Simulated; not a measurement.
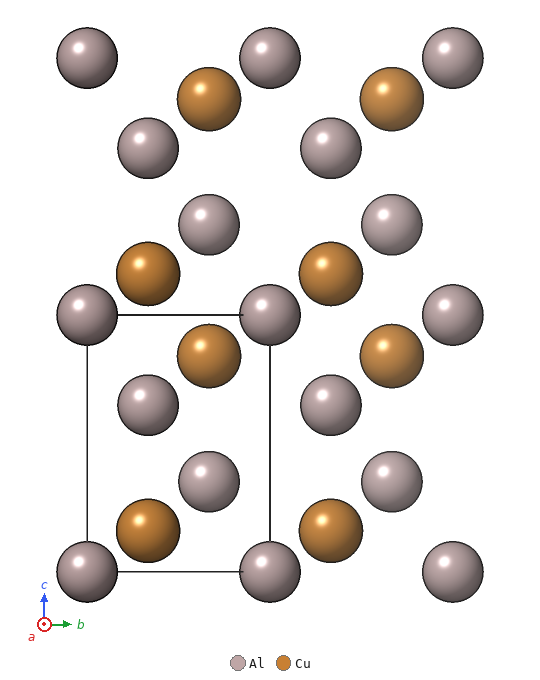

The picture looks along a close-packed row of the hexagonal mesh; c points upwards. Every atom sits on one of the three columns of the mesh; call them A, B, C in the order in which they first turn up. The sequence starts with the first layer at or above the cell's origin.

System Al3Cu2; source of the atomic positions: coordinates from a relaxation with DFT PBE, scalar-relativistic, plane waves, PAW.

Question: List the layers of one repeat.

Answer: Al(A) – Cu(B) – Al(C) – Al(B) – Cu(C) (five layers in 5.04 Å).

Time and hardware: the PBE cell relaxation behind this took 73 s of wall time on one thread of Arm Neoverse V2. Shared host; development build.
